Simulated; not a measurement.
## Energy of BeS along a strain of the cell

System: BeS (I-4m2, 2 atoms in the cell).
Method: DFT PBE, scalar-relativistic, plane waves, PAW, no spin polarisation.

The 5 runs differ only in the geometry, by a strain of the cell at fixed fractional positions. Against run 3, the strain is εxx = η and εyy = η. The structure derives from an entry of the Crystallography Open Database.

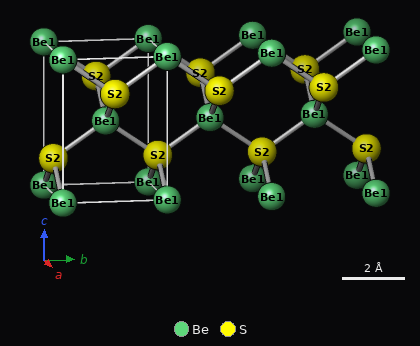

Figure 1. The structure of run 3 (ball-and-stick view of the cell 2 times as large as that of the calculation, set on its symmetry axes, repeated 1 × 3 × 1, seen slightly off an axis; atoms are numbered from 1 in the order of the input).

## Input of run 3
```yaml
crystal:
  lattice:
    - [0.0, 2.425, 2.35225]
    - [2.425, 0.0, 2.35225]
    - [2.425, 2.425, 0.0]
  atoms:
    - { symbol: Be, position: [0.0, 0.0, 0.0] }
    - { symbol: S, position: [0.75, 0.75, 0.75] }
basis:
  ecutwfc: 420
kpoints:
  mp_grid: { grid: [8, 8, 8] }
hamiltonian:
  xc: pbe
scf:
  occupations: { method: gaussian, width: 0.05 }
output:
  forces: true
  stress: true
  eigenvalues: true
```

Run 2 differs from it as follows:
```diff
-    - [0.0, 2.425, 2.35225]
-    - [2.425, 0.0, 2.35225]
-    - [2.425, 2.425, 0.0]
+    - [0.0, 2.388625, 2.35225]
+    - [2.388625, 0.0, 2.35225]
+    - [2.388625, 2.388625, 0.0]
```

## Results, with one run withheld

| run | strain parameter η (%) | free energy per atom, from the lowest run given (meV) | pressure (GPa) | gap on the mesh (eV) |
| --- | --- | --- | --- | --- |
| 1 | −3.0000 | 44.95 | 12.24 | 2.88 |
| 2 | −1.5000 | ? | ? | ? |
| 3 | 0.0000 | 5.10 | 4.71 | 2.78 |
| 4 | 1.5000 | 0.00 | 1.58 | 2.74 |
| 5 | 3.0000 | 3.66 | −1.19 | 2.71 |

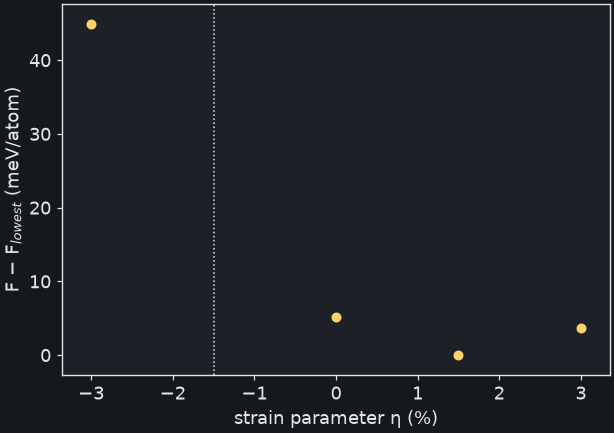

Figure 2. Free energy per atom of the runs given; the dotted line marks run 2.

Fit the runs given and predict run 2.

A quadratic polynomial in the coordinate, fitted to the 4 runs given, misses them by at most 0.25 meV per atom. With x = η − 0.3750, it reads F = 3.0085 − 5.2736 x + 2.1169 x² (meV per atom). At run 2 it gives 20.34 meV per atom, and the run itself gives 19.77. The fit has its minimum at η = 1.6206 %. The gap on the mesh goes, without turning, from 2.88 eV in run 1 to 2.71 eV in run 5; run 2 has 2.82 eV. These are gaps of this functional on this mesh, which can miss the band edges; they aren't the measured gap.

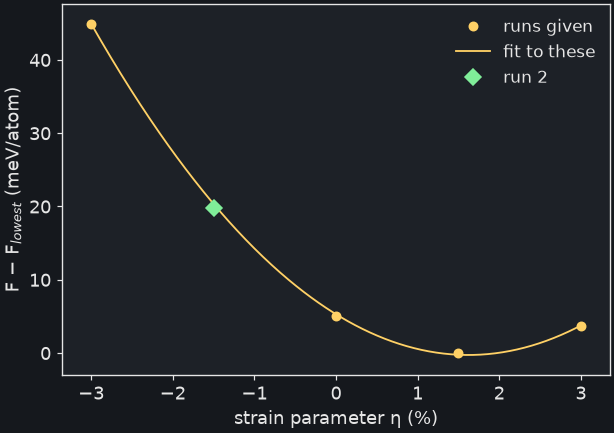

Figure 3. The fit and the withheld run.

## Output, shortened to warnings, some set-up lines, iterations and results (run 2)
```
Basis set: ecut = 420 eV, 531 PW (Γ), exchange–correlation on 48×48×48 points (8 copies of the dense FFT grid, shifted against one another)
Symmetry: 8 space group operations
k-points: 59 of 512 (time reversal used)
Initial density: superposition of atomic densities (neutral atoms: chi_scale 0, normalization atom), corrected by the library's trained network
[...]
SCF iter   1: F=—  HF=-996.912877 eV  |F-HF|=—  |Δ(HF+E_count)|=         —  Δρ=1.13e-3  dr2=3.84e-4  ethr=1.77e-3  ⟨swp⟩=5.4  Hψ=3888  notcnv=0
SCF iter   2: F=—  HF=-996.912161 eV  |F-HF|=—  |Δ(HF+E_count)|=   7.16e-4  Δρ=5.02e-4  dr2=6.32e-5  ethr=4.80e-6  ⟨swp⟩=2.6  Hψ=1136  notcnv=0
SCF iter   3: F=—  HF=-996.912203 eV  |F-HF|=—  |Δ(HF+E_count)|=   4.22e-5  Δρ=1.79e-4  dr2=4.86e-6  ethr=7.90e-7  ⟨swp⟩=2.0  Hψ=652  notcnv=0
SCF iter   4: F=—  HF=-996.912236 eV  |F-HF|=—  |Δ(HF+E_count)|=   3.26e-5  Δρ=4.84e-5  dr2=4.12e-7  ethr=6.07e-8  ⟨swp⟩=2.6  Hψ=703  notcnv=0
SCF iter   5: F=-996.912238 eV  HF=-996.912238 eV  |F-HF|=3.58e-9  |Δ(HF+E_count)|=   1.87e-6  Δρ=4.19e-6  dr2=4.21e-9  ethr=5.15e-9  ⟨swp⟩=2.2  Hψ=699  notcnv=0
SCF iter   6: F=-996.912238 eV  HF=-996.912238 eV  |F-HF|=4.40e-11  |Δ(HF+E_count)|=   5.57e-9  Δρ=3.88e-7  dr2=3.19e-11  ethr=5.26e-11  ⟨swp⟩=1.1  Hψ=1418  notcnv=0
SCF 1 converged in 6 iterations: F = -996.912238 eV  dr2 = 3.19e-11
SCF converged after 6 iterations
Free energy (F): -996.912238 eV
Harris-Foulkes:  -996.912238 eV  (|F-HF|=4.40e-11)
Internal energy: -996.912238 eV  (E = F + TS)
E sigma→0 (E₀):  -996.912238 eV
Fermi energy:    7.529332 eV
--- Per-component energies (eV) ---
  E_band       = 5.497791
  E_kinetic    = 130.346435
  E_local      = -108.864597  (includes V_loc(G=0)·N_el)
  E_nonlocal   = 33.056643
  E_hartree    = 33.634521
  E_xc         = -118.044178
  E_vxc        = -109.796988  (∫ρ·V_xc dr)
  E_paw        = -660.066780  (= ΣΔE_a)
  E_vpaw       = -6.512762  (= ΣTr[D̂ρ^β])
  E_aug_tail   = 0.000001  (compensation charges beyond the density's cutoff)
  E_ewald      = -306.974283
  E_smearing   = -0.000000  (= −TS)
  E_closure    = 0.000000  (closes the sum)
  Σ components = -996.912238   (vs F -996.912238, Δ=0.00e0)
--- Forces (eV/Å), atoms counted from 1 ---
  atom   1  Be    -0.00000000    -0.00000000    -0.00000000
  atom   2  S     -0.00000000    -0.00000000     0.00000000
  max |Σ_I F_I| component: 2.84e-16 eV/Å
--- Stress (GPa, compression-positive) ---
        7.748647      -0.000000      -0.000000
        0.000000       7.748647       0.000000
       -0.000000       0.000000       9.252268
  P = ⅓ Tr σ = 8.2499 GPa (82.499 kbar)
```

Run times: 5 timed runs behind this (PBE single point; inputs of 2 atoms) took 0.66 to 1.2 s of wall time each (median 1.1 s), on one thread (processor not recorded). The program was a development build.
